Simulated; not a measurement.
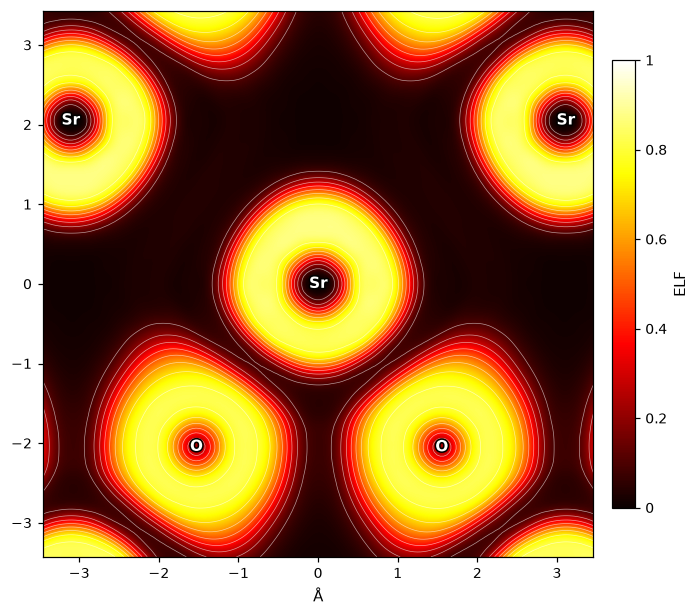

The picture shows: SrO. ELF on the (110) plane of the conventional cell.

Space group P1; a structure from a database of computed crystals, not necessarily the ambient phase; changed on purpose from its base cell (one atom moved); computed pressure about −2 GPa in this cell.

Theory: DFT PBEsol, scalar-relativistic, plane waves, PAW.

In a PAW calculation such maps are meaningful between the atoms, not at the nuclei.

What does the map show?

Answer. Atoms in the plane: Sr and O. Sr–O (2.55 Å): the ELF is about 0.10 at the midpoint: an ionic contact with no shared pair. Sr–O (2.57 Å): the ELF is about 0.10 at the midpoint (a largely ionic contact). The features right at Sr lie inside the PAW spheres, where the map follows smoothed inner orbitals and isn't to be read closely.

Timing: the PBEsol single point behind this (4 atoms in its input) took 1.8 min on one thread (processor not recorded). The program was a development build.
